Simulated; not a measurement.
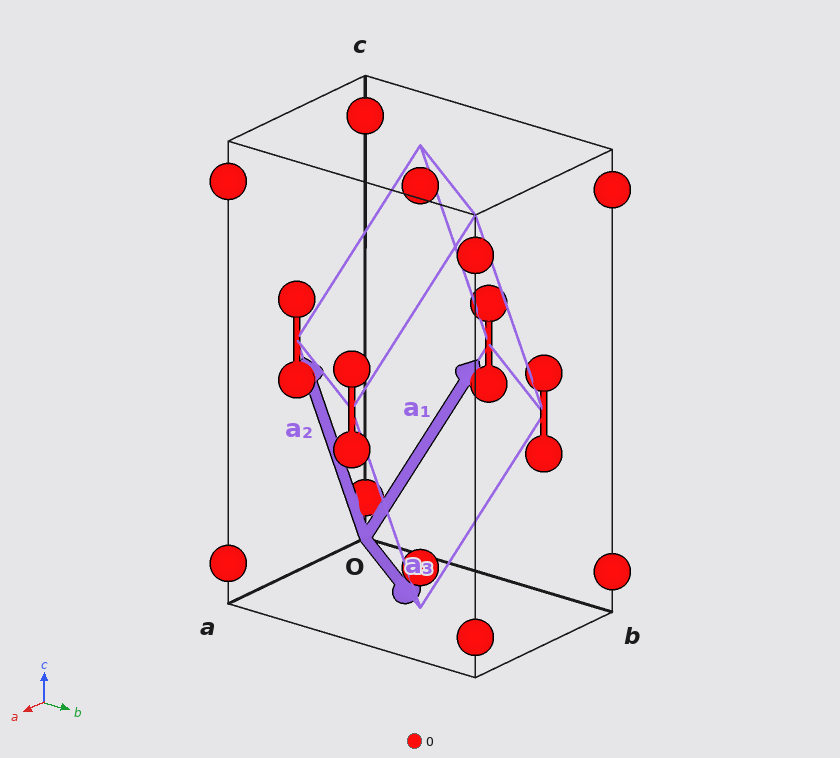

For O, a calculation's input that goes back to an entry of the Crystallography Open Database (an earlier step may have relaxed or displaced it): the conventional cell (thin) and a primitive cell (coloured, vectors a₁, a₂, a₃). Symmetry computed with spglib at a tolerance of 0.002 Å; standard conventional cell.

a = 2.957 Å, b = 4.215 Å, c = 6.690 Å, α = 90.00°, β = 90.00°, γ = 90.00°.

Q: What is the centring, and how are the primitive vectors built?

A: F, face-centred orthorhombic, with lattice points at (0, 0, 0), (1/2, 0, 1/2), (1/2, 1/2, 0), (0, 1/2, 1/2). a₁ = 1/2 b + 1/2 c; a₂ = 1/2 a + 1/2 c; a₃ = 1/2 a + 1/2 b.

Q: Give the primitive cell's size and content.

A: Edges 3.953, 3.657, 2.574 Å; angles 76.58°, 64.12°, 39.30°; volume 20.84 Å³, 1/4 of the conventional cell; 2 of its 8 atoms.

Time and hardware: the PBE+D3(BJ) single point behind this (18 atoms in its input) took 4.7 s of wall time on 4 threads (processor not recorded). The program was a development build.
